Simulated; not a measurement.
Structure data:

```
CELL_PARAMETERS angstrom
5.06200 0.00000 0.00000
0.00000 3.72400 0.00000
0.00000 0.00000 12.60032
ATOMIC_POSITIONS crystal
Pt 0.00000 0.75000 0.88393
Pt 0.00000 0.25000 0.11607
Pt 0.00000 0.75000 0.37202
Pt 0.00000 0.25000 0.62798
Se 0.75000 0.25000 0.96925
Se 0.75000 0.75000 0.20139
Se 0.75000 0.25000 0.45734
Se 0.75000 0.75000 0.71329
Se 0.25000 0.75000 0.03075
Se 0.25000 0.25000 0.28671
Se 0.25000 0.75000 0.54266
Se 0.25000 0.25000 0.79861
```

Q: Describe what this structure looks like.

A: This is PtSe$_{2}$. It is primitive monoclinic, space group P2_1/m (No. 11). The cell has 12 atoms, namely 4 Pt, 8 Se. Pt is coordinated by six Se in a distorted octahedral arrangement at 2.24 to 2.49 Å. Around each Se lie three Pt in a trigonal pyramidal arrangement at 2.24 to 2.49 Å. The bonds build PtSe2 layers parallel to (100).

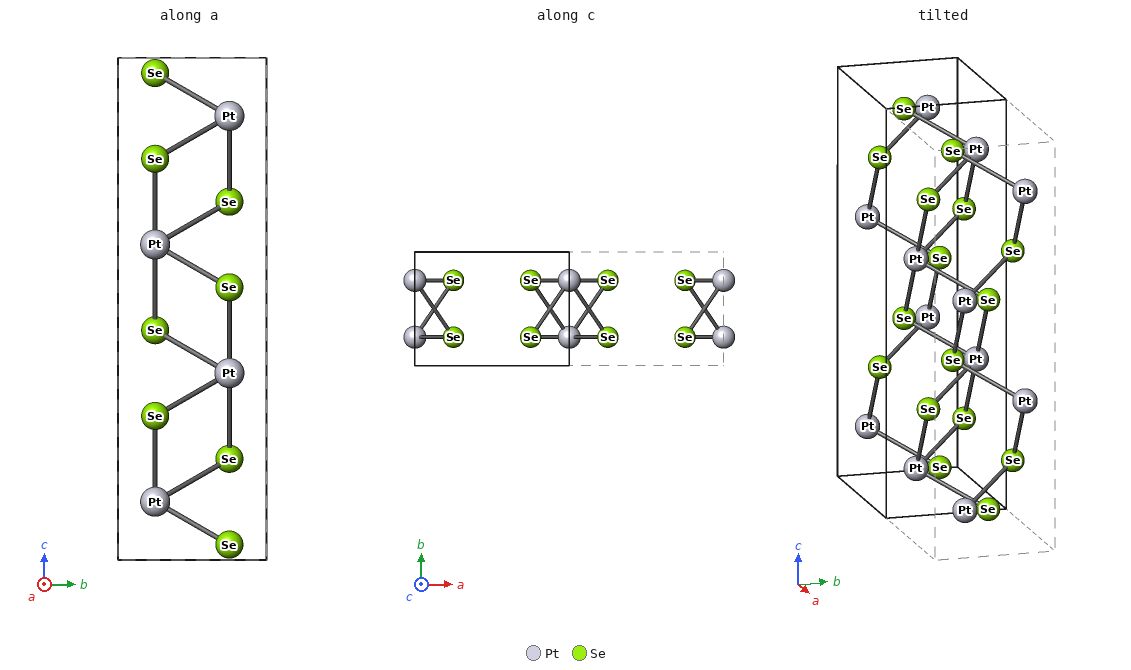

We look at a ball-and-stick model of the crystal along the a axis, along the c axis and slightly off an axis. Solid lines give the conventional unit cell, repeated here 2×1×1 times.

Source of the structure: a structure as deposited in the Crystallography Open Database. The cell was then strained or its atoms displaced on purpose. The program was used for an electronic-structure calculation on it.

At this level of theory the cell isn't at rest (compressed, at 5 GPa and force components up to 2.7 eV/Å), so its distances can differ from those at equilibrium, the more so the softer the solid.

Time and hardware: the LDA single point behind this (12 atoms in its input) took 3.3 min of wall time on 2 threads of Intel Xeon at 2.5 GHz (Skylake/Cascade Lake), with a peak memory of 2.3 GiB. The command was `dft run input.yaml --threads 2 --pin off --max-ram 5120MiB --backend cpu --events-out ev --progress --plain --runs-dir out`. The host was shared with other jobs. The program was a development build.
